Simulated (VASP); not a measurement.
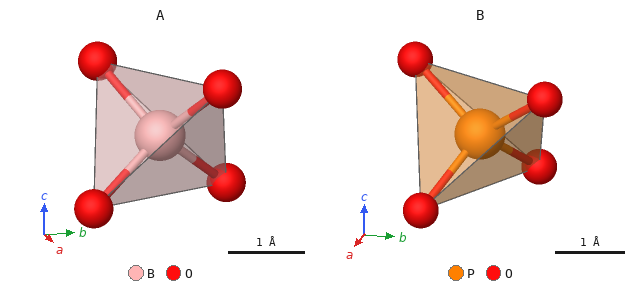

Coordination polyhedra in BPO4 (I-4). Continuous shape measures are computed against ideal polyhedra (0 is ideal; above about 3 the distortion is strong). Source: the end point of a relaxation with VASP Kohn-Sham DFT of a periodic cell, LDA, VASP PAW LDA potentials, recommended (VASP).

> Name each polyhedron.

A. BO4: an essentially ideal tetrahedron (coordination number 4, S = 0.04; next best see-saw, S = 9.0); mean bond 1.45 Å.
B. PO4: a slightly distorted tetrahedron (coordination number 4, S = 0.10; next best see-saw, S = 8.6); mean bond 1.52 Å.

The LDA cell relaxation behind this (6 atoms in its input) needed 9.9 min on one MPI rank of Intel Xeon 6975P-C (Granite Rapids). Command: `mpirun -np 1 vasp_std > vasp.out`. The host was shared with other jobs, which can slow a run.
